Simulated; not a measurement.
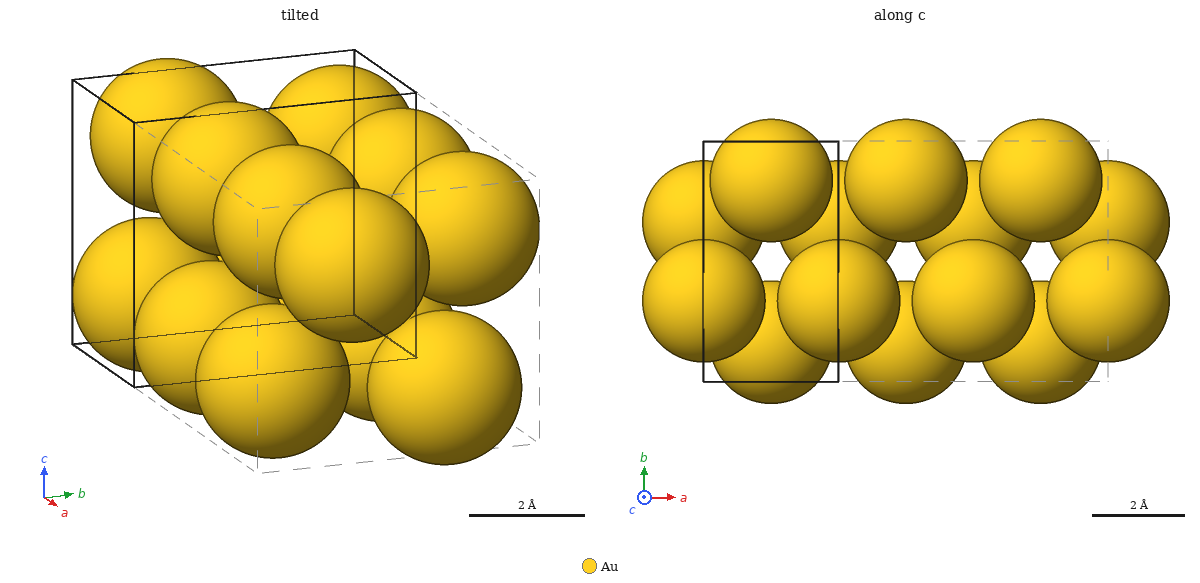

A space-filling rendering, viewed slightly off an axis and along the c axis. The structure is repeated 3×1×1 times; solid lines mark one conventional unit cell.

- The element is gold.
- It is base-centred orthorhombic, space group Cmcm (No. 63).
- The cell holds four atoms.
- Au is surrounded by twelve Au in an anticuboctahedral arrangement at about 3.0 Å.

The initial geometry was a structure listed in the Materials Project. The cell was then strained or its atoms displaced on purpose. It went into a calculation with the program.

At this level of theory the run's own cell isn't at rest (stretched, at -13 GPa), so its distances can differ from those at equilibrium, the more so the softer the solid.

The PBEsol single point behind this (2 atoms in its input) took 26 s (wall time) on one thread of Intel Xeon 6975P-C (Granite Rapids), with a peak memory of 0.9 GiB. The host was shared, and the program was a development build.
